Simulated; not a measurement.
**Run report: ZrTi₁₄, nudged elastic band (part 1 of 3)**

ZrTi₁₄ (defect cell, 15 atoms in the cell), computed with DFT PBE, scalar-relativistic, plane waves, PAW, no spin polarisation.

The structure derives from an entry of the Crystallography Open Database. It belongs to a series of runs on one base structure; here: climbing-image band for the jump of Zr by 2.56 A. Figures and captions count atoms from 1; the log counts them from 0 in places.

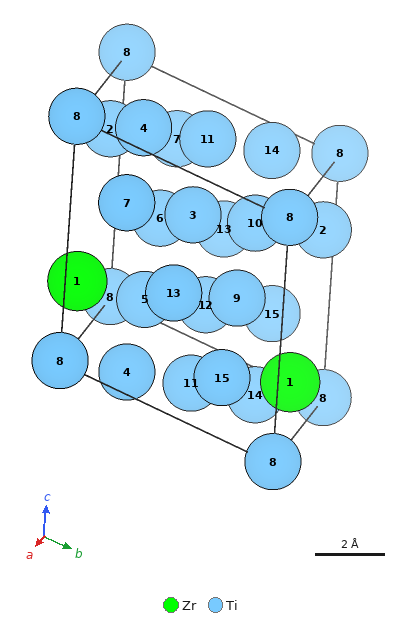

The input geometry (spheres-only view of the cell of the calculation, seen slightly off an axis; atoms are numbered from 1 in the order of the input). An atom can appear more than once, as a periodic image.

Summary:

| quantity | value |
| --- | --- |
| outcome | converged |
| highest image above the start | 0.107 eV |
| highest image above the end | 0.107 eV |
| electrons treated | 180 |
| hardware | 4 threads of AMD EPYC (Zen 5), 32 GiB of memory available, shared host |
| wall time | 4.5 min (CPU time 14 min) |
| peak memory | 3.2 GiB |

The order of the saddle point was not checked.

The input:
```yaml
crystal:
  lattice:
    - [-4.1120350457, -4.1120350457, -4.1120350457]
    - [-4.1120350457, 4.1120350457, 4.1120350457]
    - [4.1120350457, 4.1120350457, -4.1120350457]
  atoms:
    - { symbol: Zr, position: [0.735206237, 0.0, 0.264793763] }
    - { symbol: Ti, position: [0.2409822932, 0.0, 0.7590177068] }
    - { symbol: Ti, position: [0.7572075356, 0.5102339671, 0.7530264315] }
    - { symbol: Ti, position: [0.7550603624, 0.2577700744, 0.0046199967] }
    - { symbol: Ti, position: [0.4909499743, 0.2610707704, 0.2339591433] }
    - { symbol: Ti, position: [0.2531500777, 0.2577700744, 0.5027097121] }
    - { symbol: Ti, position: [0.0271116271, 0.2610707704, 0.7701207961] }
    - { symbol: Ti, position: [-0.007113368, 0.0, 0.007113368] }
    - { symbol: Ti, position: [0.7660408567, 0.7389292296, 0.5090500257] }
    - { symbol: Ti, position: [0.4972902879, 0.7422299256, 0.7468499223] }
    - { symbol: Ti, position: [0.5067327115, 0.5015840825, -0.005148629] }
    - { symbol: Ti, position: [0.2469735685, 0.4897660329, 0.2427924644] }
    - { symbol: Ti, position: [0.005148629, 0.4984159175, 0.4932672885] }
    - { symbol: Ti, position: [0.2298792039, 0.7389292296, -0.0271116271] }
    - { symbol: Ti, position: [-0.0046199967, 0.7422299256, 0.2449396376] }
basis:
  ecutwfc: 420
  xc_grid: 2
kpoints:
  mp_grid: { grid: [4, 4, 4], shift: [0.5, 0.5, 0.5] }
hamiltonian:
  xc: pbe
scf:
  occupations: { method: gaussian, width: 0.1 }
output:
  forces: true
neb:
  images: 3
  f_tol: 0.05
  max_iterations: 70
  order_check: false
  final_atoms:
    - { symbol: Zr, position: [0.5147930964, 0.0, 0.4852069036] }
    - { symbol: Ti, position: [0.2571129236, 0.0, 0.7428870764] }
    - { symbol: Ti, position: [0.7432675799, 0.4984161635, 0.7551485837] }
    - { symbol: Ti, position: [0.7527098524, 0.2577701935, 0.0031500851] }
    - { symbol: Ti, position: [0.4839593568, 0.2610708348, 0.2409501518] }
    - { symbol: Ti, position: [0.2546201083, 0.2577701935, 0.5050603411] }
    - { symbol: Ti, position: [0.020120683, 0.2610708348, 0.777111478] }
    - { symbol: Ti, position: [0.0090177115, 0.0, -0.0090177115] }
    - { symbol: Ti, position: [0.7590498482, 0.7389291652, 0.5160406432] }
    - { symbol: Ti, position: [0.4949396589, 0.7422298065, 0.7453798917] }
    - { symbol: Ti, position: [0.4927924699, 0.4897656117, -0.0030268582] }
    - { symbol: Ti, position: [0.2448514163, 0.5015838365, 0.2567324201] }
    - { symbol: Ti, position: [0.0030268582, 0.5102343883, 0.5072075301] }
    - { symbol: Ti, position: [0.222888522, 0.7389291652, -0.020120683] }
    - { symbol: Ti, position: [-0.0031500851, 0.7422298065, 0.2472901476] }
```

Launched with:
```bash
dft run input.yaml --threads 4 --pin off --max-ram 10240MiB --backend cpu --events-out ev --progress --plain --runs-dir out
```

What the program printed:
```
Warning: neb: disabling space-group detection — the band's intermediate images generally break the endpoint symmetry, so no spatial operation reduces the k-mesh or symmetrises the density, except that a semilocal band can use its path's symmetry ahead of convergence; time reversal is kept, so that k and −k are solved as one point where they differ and the mesh holds both, and exact exchange and, on two spinor components, a DFT+U term hold to it where the run has them: on two components no moment then forms, and a state that bears one, which a typed moment (crystal.atoms[].spin; refused beside efield: under a hybrid functional) reaches, can lie lower, under hf by electronvolts; crystal.symmetry.detect: false (a key that needs symmetry detection or time reversal refuses this as the deck is read) with time_reversal: false beside it drops time reversal too
Engine: dft, x86_64-unknown-linux-gnu
Pseudopotentials: kind: paw
Pseudopotential: Zr, paw, valence charge 12, recommended cutoff 420 eV (normal), Zr.paw
Pseudopotential: Ti, paw, valence charge 12, recommended cutoff 420 eV (normal), Ti.paw
Functional definition: PBE
  parameter kappa = 0.804
  parameter beta = 0.06672455060314922
  exchange = pbe_x(kappa = kappa, mu = beta*pi^2/3)
  correlation = pbe_c(beta = beta)
parallel-image band execution: 3 concurrent image workers
NEB image 0
Crystal: 15 atoms, lattice volume = 278.119 Å³
Basis set: ecut = 420 eV, 5425 PW (Γ), exchange–correlation on 96×96×96 points (8 copies of the dense FFT grid, shifted against one another)
Bands: 108, of which v1, the nominal top of the filled ones, is band 90 counted from 1 (89 counted from 0)
Symmetry: 1 space group operations
k-points: 32 of 64 (time reversal used)
Non-local potential: Zr, projectors of the file, l = 0: 3, l = 1: 2, l = 2: 2, l = 3: 2
Non-local potential: Ti, projectors of the file, l = 0: 3, l = 1: 2, l = 2: 3, l = 3: 1
PAW form: soft (Blöchl's): semilocal exchange-correlation on the pseudo side does not see the compensation charge
PAW one-centre angular grid: Zr, 590 points (default); XC on 64 Gauss nodes
PAW one-centre angular grid: Ti, 590 points (default); XC on 64 Gauss nodes
Initial density: superposition of atomic densities (neutral atoms: chi_scale 0, normalization atom), corrected by the library's trained network
Initial wavefunctions: pseudopotential atomic-orbital guess
Functional: x = pbe(κ = 0.804, μ = 0.2195149727645171), c = pbe(β = 0.06672455060314922)
SCF iter   1: F=—  HF=-39176.405353 eV  |F-HF|=—  |Δ(HF+E_count)|=         —  Δρ=5.74e-3  dr2=1.66e-1  ethr=1.77e-3  ⟨swp⟩=7.5  Hψ=14643  notcnv=0
preconditioner: auto → Kerker (q_TF=auto, 2.537 Å⁻¹)  [metal: Δε(μ)=0.012 eV  Ē_g=2.277 eV  σ=0.100 eV  W_gap=0.07  n_scr=78 (ndim 8)  ℏωp=17.2 eV  f_vac=0.000  D(μ)=22.63/eV (n_scr^D=248)]
SCF iter   2: F=—  HF=-39176.392826 eV  |F-HF|=—  |Δ(HF+E_count)|=   1.25e-2  Δρ=3.16e-3  dr2=5.44e-2  ethr=9.21e-5  ⟨swp⟩=1.7  Hψ=4073  notcnv=0
SCF iter   3: F=—  HF=-39176.386738 eV  |F-HF|=—  |Δ(HF+E_count)|=   6.09e-3  Δρ=6.80e-4  dr2=4.68e-3  ethr=3.02e-5  ⟨swp⟩=2.0  Hψ=4219  notcnv=0
SCF iter   4: F=—  HF=-39176.385996 eV  |F-HF|=—  |Δ(HF+E_count)|=   7.42e-4  Δρ=2.92e-4  dr2=6.89e-4  ethr=2.60e-6  ⟨swp⟩=2.1  Hψ=4261  notcnv=0
SCF iter   5: F=—  HF=-39176.385887 eV  |F-HF|=—  |Δ(HF+E_count)|=   1.08e-4  Δρ=1.52e-4  dr2=1.30e-4  ethr=3.83e-7  ⟨swp⟩=2.0  Hψ=4246  notcnv=0
SCF iter   6: F=—  HF=-39176.385868 eV  |F-HF|=—  |Δ(HF+E_count)|=   1.94e-5  Δρ=4.60e-5  dr2=1.08e-5  ethr=7.22e-8  ⟨swp⟩=2.0  Hψ=4252  notcnv=0
SCF iter   7: F=—  HF=-39176.385657 eV  |F-HF|=—  |Δ(HF+E_count)|=   2.11e-4  Δρ=1.34e-5  dr2=7.27e-7  ethr=6.00e-9  ⟨swp⟩=2.1  Hψ=4346  notcnv=0
SCF iter   8: F=-39176.385658 eV  HF=-39176.385658 eV  |F-HF|=2.12e-8  |Δ(HF+E_count)|=   2.01e-7  Δρ=4.34e-6  dr2=7.80e-8  ethr=5.56e-11  ⟨swp⟩=4.2  Hψ=10505  notcnv=0
SCF 1 converged in 8 iterations: F = -39176.385658 eV  dr2 = 7.80e-8
  greatest PAW one-centre occupation: 0.999 electrons in one spin orbital (limit 2), on the Ti atom at site 7 (counted from 0), in its partial waves of l = 0
NSCF: frozen V_eff on 32 k-points
NEB image 4
SCF iter   1: F=—  HF=-39176.405299 eV  |F-HF|=—  |Δ(HF+E_count)|=         —  Δρ=5.74e-3  dr2=1.66e-1  ethr=1.77e-3  ⟨swp⟩=7.4  Hψ=14655  notcnv=0
SCF iter   2: F=—  HF=-39176.392812 eV  |F-HF|=—  |Δ(HF+E_count)|=   1.25e-2  Δρ=3.16e-3  dr2=5.44e-2  ethr=9.22e-5  ⟨swp⟩=1.8  Hψ=4064  notcnv=0
SCF iter   3: F=—  HF=-39176.386730 eV  |F-HF|=—  |Δ(HF+E_count)|=   6.08e-3  Δρ=6.80e-4  dr2=4.68e-3  ethr=3.02e-5  ⟨swp⟩=2.0  Hψ=4218  notcnv=0
SCF iter   4: F=—  HF=-39176.385986 eV  |F-HF|=—  |Δ(HF+E_count)|=   7.44e-4  Δρ=2.91e-4  dr2=6.89e-4  ethr=2.60e-6  ⟨swp⟩=2.1  Hψ=4261  notcnv=0
SCF iter   5: F=—  HF=-39176.385873 eV  |F-HF|=—  |Δ(HF+E_count)|=   1.12e-4  Δρ=1.52e-4  dr2=1.30e-4  ethr=3.83e-7  ⟨swp⟩=2.0  Hψ=4248  notcnv=0
SCF iter   6: F=—  HF=-39176.385864 eV  |F-HF|=—  |Δ(HF+E_count)|=   9.55e-6  Δρ=4.59e-5  dr2=1.07e-5  ethr=7.20e-8  ⟨swp⟩=2.0  Hψ=4249  notcnv=0
SCF iter   7: F=—  HF=-39176.385657 eV  |F-HF|=—  |Δ(HF+E_count)|=   2.06e-4  Δρ=1.33e-5  dr2=7.22e-7  ethr=5.96e-9  ⟨swp⟩=2.1  Hψ=4353  notcnv=0
SCF iter   8: F=-39176.385658 eV  HF=-39176.385658 eV  |F-HF|=2.07e-8  |Δ(HF+E_count)|=   1.99e-7  Δρ=4.34e-6  dr2=7.74e-8  ethr=5.56e-11  ⟨swp⟩=4.2  Hψ=10497  notcnv=0
SCF 2 converged in 8 iterations: F = -39176.385658 eV  dr2 = 7.74e-8
  greatest PAW one-centre occupation: 0.999 electrons in one spin orbital (limit 2), on the Ti atom at site 1 (counted from 0), in its partial waves of l = 0
NSCF: frozen V_eff on 32 k-points
NEB end point (image 0): max|allowed force component| = 4.813e-3 eV/Å (the criterion of neb.relax_end_points is 1.000e-2)
NEB end point (image 4): max|allowed force component| = 4.812e-3 eV/Å (the criterion of neb.relax_end_points is 1.000e-2)
NEB image 1
SCF iter   1: F=—  HF=-39176.215080 eV  |F-HF|=—  |Δ(HF+E_count)|=         —  Δρ=6.13e-3  dr2=1.82e-1  ethr=1.77e-3  ⟨swp⟩=7.4  Hψ=14395  notcnv=0
preconditioner: auto → Kerker (q_TF=auto, 2.537 Å⁻¹)  [metal: Δε(μ)=0.012 eV  Ē_g=2.258 eV  σ=0.100 eV  W_gap=0.07  n_scr=78 (ndim 8)  ℏωp=17.2 eV  f_vac=0.000  D(μ)=23.82/eV (n_scr^D=320)]
SCF iter   2: F=—  HF=-39176.204819 eV  |F-HF|=—  |Δ(HF+E_count)|=   1.03e-2  Δρ=3.13e-3  dr2=4.28e-2  ethr=1.01e-4  ⟨swp⟩=1.2  Hψ=4008  notcnv=0
SCF iter   3: F=—  HF=-39176.201649 eV  |F-HF|=—  |Δ(HF+E_count)|=   3.17e-3  Δρ=7.02e-4  dr2=2.95e-3  ethr=2.38e-5  ⟨swp⟩=2.0  Hψ=4154  notcnv=0
SCF iter   4: F=—  HF=-39176.201261 eV  |F-HF|=—  |Δ(HF+E_count)|=   3.88e-4  Δρ=2.20e-4  dr2=3.71e-4  ethr=1.64e-6  ⟨swp⟩=2.0  Hψ=4262  notcnv=0
SCF iter   5: F=—  HF=-39176.201202 eV  |F-HF|=—  |Δ(HF+E_count)|=   5.98e-5  Δρ=1.10e-4  dr2=6.73e-5  ethr=2.06e-7  ⟨swp⟩=2.0  Hψ=4265  notcnv=0
SCF iter   6: F=—  HF=-39176.200977 eV  |F-HF|=—  |Δ(HF+E_count)|=   2.25e-4  Δρ=3.97e-5  dr2=7.56e-6  ethr=3.74e-8  ⟨swp⟩=2.0  Hψ=4296  notcnv=0
SCF iter   7: F=—  HF=-39176.200976 eV  |F-HF|=—  |Δ(HF+E_count)|=   3.69e-7  Δρ=1.25e-5  dr2=7.48e-7  ethr=4.20e-9  ⟨swp⟩=2.0  Hψ=4363  notcnv=0  defer=2
SCF iter   8: F=-39176.200976 eV  HF=-39176.200976 eV  |F-HF|=2.55e-8  |Δ(HF+E_count)|=   3.82e-8  Δρ=3.87e-6  dr2=5.84e-8  ethr=5.56e-11  ⟨swp⟩=4.1  Hψ=10488  notcnv=0
SCF 3 converged in 8 iterations: F = -39176.200976 eV  dr2 = 5.84e-8
  greatest PAW one-centre occupation: 0.999 electrons in one spin orbital (limit 2), on the Ti atom at site 10 (counted from 0), in its partial waves of l = 0
NEB image 2
SCF iter   1: F=—  HF=-39175.972860 eV  |F-HF|=—  |Δ(HF+E_count)|=         —  Δρ=6.69e-3  dr2=1.56e-1  ethr=1.77e-3  ⟨swp⟩=7.3  Hψ=14554  notcnv=0
preconditioner: auto → Kerker (q_TF=auto, 2.537 Å⁻¹)  [metal: Δε(μ)=0.013 eV  Ē_g=2.246 eV  σ=0.100 eV  W_gap=0.07  n_scr=78 (ndim 8)  ℏωp=17.2 eV  f_vac=0.000  D(μ)=23.44/eV (n_scr^D=320)]
SCF iter   2: F=—  HF=-39175.964649 eV  |F-HF|=—  |Δ(HF+E_count)|=   8.21e-3  Δρ=3.40e-3  dr2=3.30e-2  ethr=8.64e-5  ⟨swp⟩=1.2  Hψ=4008  notcnv=0
SCF iter   3: F=—  HF=-39175.963046 eV  |F-HF|=—  |Δ(HF+E_count)|=   1.60e-3  Δρ=7.79e-4  dr2=2.57e-3  ethr=1.83e-5  ⟨swp⟩=2.0  Hψ=4031  notcnv=0
SCF iter   4: F=—  HF=-39175.962786 eV  |F-HF|=—  |Δ(HF+E_count)|=   2.60e-4  Δρ=2.05e-4  dr2=2.21e-4  ethr=1.43e-6  ⟨swp⟩=2.0  Hψ=4220  notcnv=0
SCF iter   5: F=—  HF=-39175.962756 eV  |F-HF|=—  |Δ(HF+E_count)|=   3.01e-5  Δρ=9.84e-5  dr2=5.24e-5  ethr=1.23e-7  ⟨swp⟩=2.0  Hψ=4552  notcnv=0
SCF iter   6: F=—  HF=-39175.962557 eV  |F-HF|=—  |Δ(HF+E_count)|=   1.99e-4  Δρ=2.76e-5  dr2=2.57e-6  ethr=2.91e-8  ⟨swp⟩=2.0  Hψ=4260  notcnv=0
SCF iter   7: F=—  HF=-39175.962557 eV  |F-HF|=—  |Δ(HF+E_count)|=   2.77e-8  Δρ=7.90e-6  dr2=2.22e-7  ethr=1.43e-9  ⟨swp⟩=2.0  Hψ=4502  notcnv=0
SCF iter   8: F=-39175.962557 eV  HF=-39175.962557 eV  |F-HF|=2.93e-8  |Δ(HF+E_count)|=   4.26e-9  Δρ=2.68e-6  dr2=3.58e-8  ethr=5.56e-11  ⟨swp⟩=4.1  Hψ=9770  notcnv=0
SCF 4 converged in 8 iterations: F = -39175.962557 eV  dr2 = 3.58e-8
  greatest PAW one-centre occupation: 0.999 electrons in one spin orbital (limit 2), on the Ti atom at site 11 (counted from 0), in its partial waves of l = 0
NEB image 3
SCF iter   1: F=—  HF=-39176.215069 eV  |F-HF|=—  |Δ(HF+E_count)|=         —  Δρ=6.13e-3  dr2=1.82e-1  ethr=1.77e-3  ⟨swp⟩=7.5  Hψ=14412  notcnv=0
SCF iter   2: F=—  HF=-39176.204812 eV  |F-HF|=—  |Δ(HF+E_count)|=   1.03e-2  Δρ=3.13e-3  dr2=4.28e-2  ethr=1.01e-4  ⟨swp⟩=1.2  Hψ=4007  notcnv=0
SCF iter   3: F=—  HF=-39176.201651 eV  |F-HF|=—  |Δ(HF+E_count)|=   3.16e-3  Δρ=7.01e-4  dr2=2.95e-3  ethr=2.38e-5  ⟨swp⟩=2.0  Hψ=4157  notcnv=0
SCF iter   4: F=—  HF=-39176.201259 eV  |F-HF|=—  |Δ(HF+E_count)|=   3.92e-4  Δρ=2.21e-4  dr2=3.71e-4  ethr=1.64e-6  ⟨swp⟩=2.0  Hψ=4263  notcnv=0
SCF iter   5: F=—  HF=-39176.201200 eV  |F-HF|=—  |Δ(HF+E_count)|=   5.89e-5  Δρ=1.10e-4  dr2=6.72e-5  ethr=2.06e-7  ⟨swp⟩=2.0  Hψ=4267  notcnv=0
SCF iter   6: F=—  HF=-39176.200978 eV  |F-HF|=—  |Δ(HF+E_count)|=   2.22e-4  Δρ=3.96e-5  dr2=7.56e-6  ethr=3.73e-8  ⟨swp⟩=2.0  Hψ=4299  notcnv=0
SCF iter   7: F=—  HF=-39176.200978 eV  |F-HF|=—  |Δ(HF+E_count)|=   3.63e-7  Δρ=1.25e-5  dr2=7.39e-7  ethr=4.20e-9  ⟨swp⟩=2.0  Hψ=4354  notcnv=0  defer=2
SCF iter   8: F=-39176.200978 eV  HF=-39176.200978 eV  |F-HF|=2.61e-8  |Δ(HF+E_count)|=   3.85e-8  Δρ=3.88e-6  dr2=5.90e-8  ethr=5.56e-11  ⟨swp⟩=4.1  Hψ=10488  notcnv=0
SCF 5 converged in 8 iterations: F = -39176.200978 eV  dr2 = 5.90e-8
NEB iter   1: max|band force component| = 4.357e-1 eV/Å  barrier→ = 0.4231 eV  barrier← = 0.4231 eV  CI = image 2  Δτ_max = 0.1426 Å  (40 SCF iters)
NEB image 1
Initial density: handed on by an earlier stage of this run
Initial wavefunctions: those handed on with the density
iter 1 solved again at ethr=7.25e-4 eV; its pass at ethr=3.10e-3 eV (dr2=1.31e0 eV) is discarded
```
